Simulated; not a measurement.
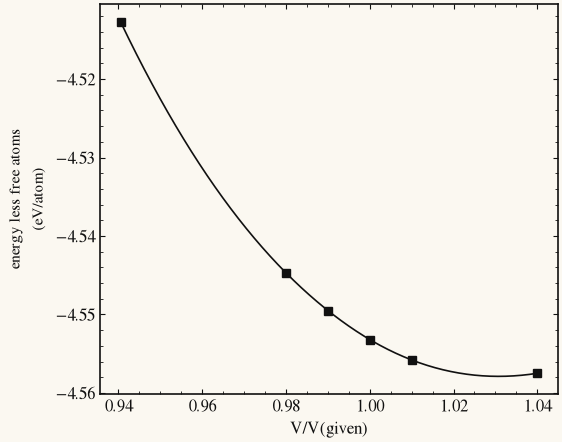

The picture above shows the energy less free atoms against V/V(given).

Calculation: periodic Kohn-Sham DFT of a crystal at fixed atoms, scaled to the stated factor times the given cell; pressure positive in compression, energy less spherical unpolarised free atoms. Level: PBE.

> For which of these solids was it computed?
A. GaP, F-43m (No. 216), 20.2 Å³/atom
B. In, R-3m (No. 166), 26.4 Å³/atom
C. W, Fm-3m (No. 225), 16.7 Å³/atom

A, GaP: energy less free atoms from −4.5575 eV/atom to −4.5127 eV/atom. The others give: W, energy less free atoms from −10.9533 eV/atom to −10.8765 eV/atom; In, energy less free atoms from −2.5429 eV/atom to −2.5201 eV/atom.

For In, limits of the calculation: the atomic fractions, and in a volume scan the shape, are frozen while scaling, which makes layered, chain and framework solids too stiff.

For W, limits of the calculation: no spin-orbit coupling on heavy atoms.

Time and hardware: 14 timed runs behind this needed 11 to 73 s of wall time each (median 21 s), on one thread of various Arm Neoverse and Intel Xeon processors. The hosts were shared, and the program was a development build.
